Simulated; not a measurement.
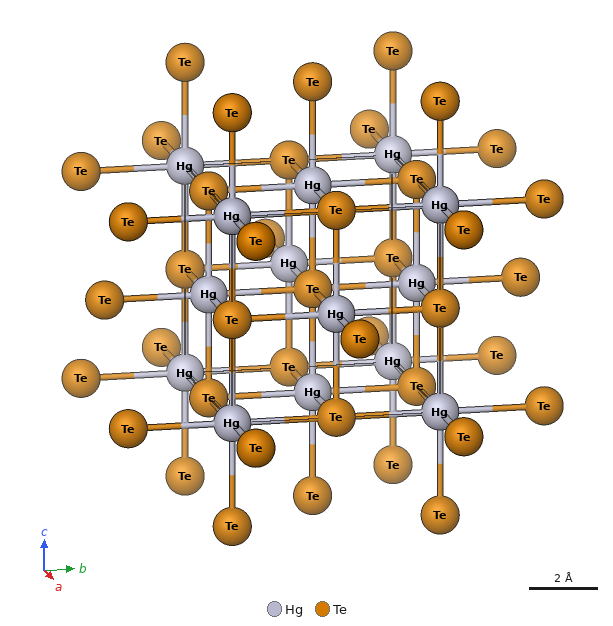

A ball-and-stick rendering, viewed slightly off an axis. The parallelepiped is the conventional unit cell. A few atoms beyond the faces are included. Cell: a = 6.304 Å, b = 6.304 Å, c = 6.304 Å, α = 90.00°, β = 90.00°, γ = 90.00°.

State composition, symmetry and coordination.

Chemical formula HgTe. It is face-centred cubic, space group Fm-3m (No. 225). Prototype: rock salt (NaCl type). In the cell are 4 Hg, 4 Te, which makes 4 formula units. The Hg atoms are each bonded to six Te in an octahedral arrangement at about 3.2 Å. The neighbours of Te are six Hg in an octahedral arrangement at about 3.2 Å. The bonds build a three-dimensional framework.

It goes back to a structure listed in the Materials Project. The cell was then strained or its atoms displaced on purpose. A calculation with the program used it as input.

At this level of theory the cell isn't at rest (stretched, at -6 GPa), so its distances can differ from those at equilibrium, the more so the softer the solid.

Time and hardware: the PBEsol single point behind this (2 atoms in its input) needed 13 s of wall time on one thread (processor not recorded). Command: `dft run input.yaml --threads 1 --pin off --max-ram 1331MiB --backend cpu --events-out ev --progress --plain --runs-dir out`. The program was a development build.
